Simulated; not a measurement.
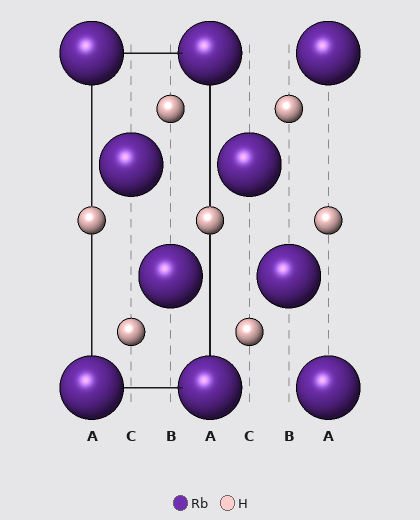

The picture looks along a close-packed row of the hexagonal mesh; [111] points upwards. The dashed lines mark the three columns A (0, 0), B (1/3, 2/3) and C (2/3, 1/3). The box is the hexagonal cell of the face-centred cubic lattice. The sequence starts with the first layer at or above the cell's origin.

RbH: a calculation's input that goes back to an entry of the Crystallography Open Database (an earlier step may have relaxed or displaced it).

### List the layers of one repeat.

Rb(A) – H(C) – Rb(B) – H(A) – Rb(C) – H(B) (six layers in 10.46 Å).

### How are the H layers alone stacked?

H layers alone: CAB, the cubic close-packed type.

### Which positions between or in the H layers do the other atoms fill?

Rb: three octahedral sites in each hexagonal cell.

Time and hardware: the calculation behind this (2 atoms in its input) took 4.5 s of wall time on one thread of Intel Xeon Platinum 8488C (Sapphire Rapids). The host was shared, and the program was a development build.
